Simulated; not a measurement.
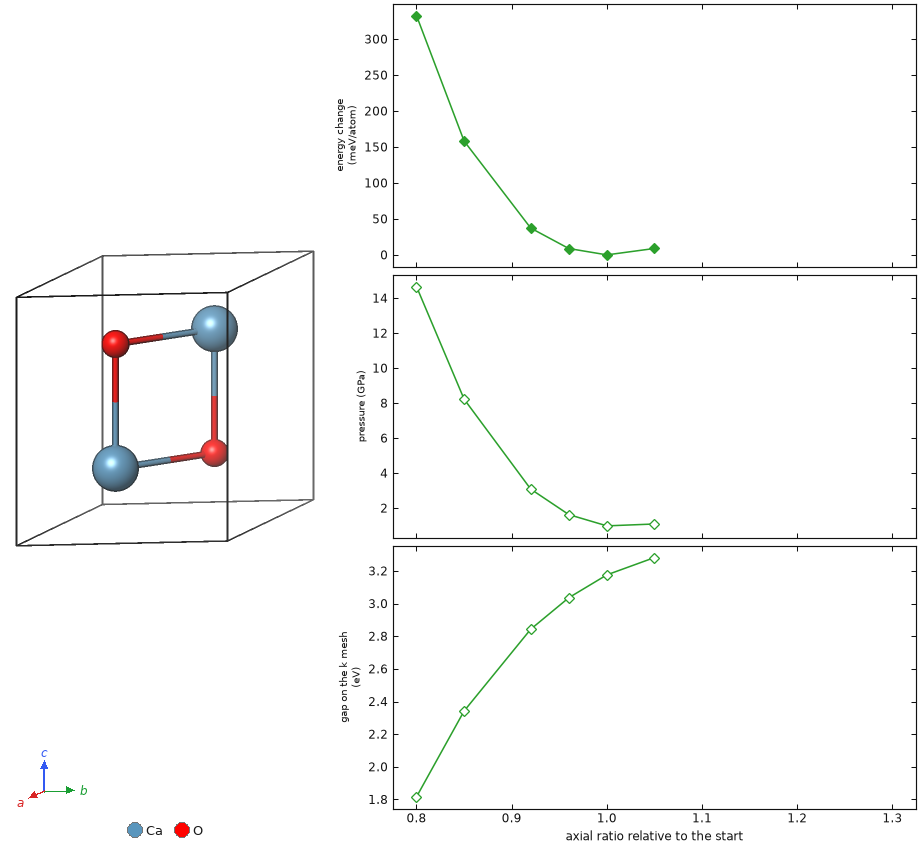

The plot gives the computed energy change, pressure and gap on the k mesh against relative axial ratio for CaO, space group P6_3/mmc (No. 194). The cell is drawn beside the plot.

Starting cell:
```yaml
crystal:
  lattice:
    - [3.99198, 0.00000, 0.00000]
    - [-1.99599, 3.45715, 0.00000]
    - [0.00000, 0.00000, 4.78484]
  atoms:
    - { symbol: Ca, position: [0.33333, 0.66667, 0.75000] }
    - { symbol: Ca, position: [0.66667, 0.33333, 0.25000] }
    - { symbol: O, position: [0.33333, 0.66667, 0.25000] }
    - { symbol: O, position: [0.66667, 0.33333, 0.75000] }
```

Computed with an electronic-structure code: deformation of a crystal at fixed volume, lengths along the axis scaled against those across it, fractional coordinates fixed, by plane-wave density functional theory with PAW datasets, free energies less that of the undisturbed cell, pressure positive in compression; scalar-relativistic. Level: PBE, no spin polarisation.

- wave cutoff: 420 eV
- k mesh: 9×9×6
- occupations: Gaussian
- smearing width: 0.05 eV
- k shift: (0, 0, 0) (mesh steps)
- start: as given
- path: axial
- axis direction: (0, 0, 1) (Cartesian unit vector)

The points at relative axial ratio 1.10, 1.20 and 1.30 are left out of the plot. What values does the calculation give there?

```
axial ratio relative to the start  energy change (meV/atom)  pressure (GPa)  gap on the k mesh (eV)
                             1.10                        34             2.0                   3.324
                             1.20                       121             5.6                   3.257
                             1.30                       247            10.9                   2.959
```

Limits of the calculation: odd k mesh can miss points on the zone edge; reference crystal is not relaxed; the atomic fractions, and in a volume scan the shape, are frozen while scaling, which makes layered, chain and framework solids too stiff.

Time and hardware: 9 of the runs behind this (PBE single point; inputs of 4 atoms) took 1.9 to 2 s of wall time each (median 2 s), on one thread (processor not recorded). The program was a development build.
